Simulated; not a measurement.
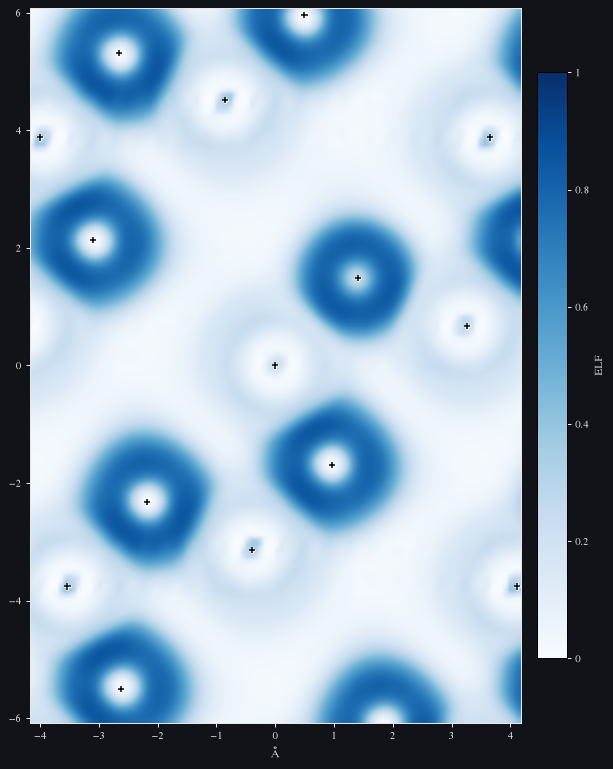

The ELF on a plane through atoms (crosses mark nuclei in the plane).

Theory: DFT PBE, scalar-relativistic, plane waves, PAW.

Candidates:
A. Ga$_{18}$N$_{17}$O (cell with a defect), a = 7.65 Å, b = 7.65 Å, c = 7.65 Å, α = 78.22°, β = 78.22°, γ = 78.22°. Spin-polarised.
B. Al$_{16}$SO$_{23}$ (cell with a defect), a = 7.07 Å, b = 7.07 Å, c = 7.07 Å, α = 85.73°, β = 85.73°, γ = 85.73°. 
C. Ga$_{15}$As$_{16}$Pb (cell with a defect), a = 9.95 Å, b = 9.95 Å, c = 9.95 Å, α = 109.47°, β = 109.47°, γ = 109.47°. Computed without spin polarisation.

Question: Which candidate gave the map?

Answer: Candidate A: Ga$_{18}$N$_{17}$O on the (011̄) plane of the calculation cell, which holds Ga, O and N. Ga–N (1.95 Å): the ELF peaks at about 0.85 in the valence shell of N, 0.7 Å from its nucleus, and is about 0.50 at the midpoint. Ga–O (2.05 Å): the ELF peaks at about 0.85 in the valence shell of O, 0.6 Å from its nucleus, and is about 0.30 at the midpoint: no shared electron pair shows on this line.

Cost: 3 timed runs behind this (PBE relaxation; inputs of 32 to 40 atoms) took 25 to 84 s of wall time each, on 8 threads of Arm Neoverse V1 or Arm Neoverse V2. The hosts were shared with other jobs. The program was a development build.
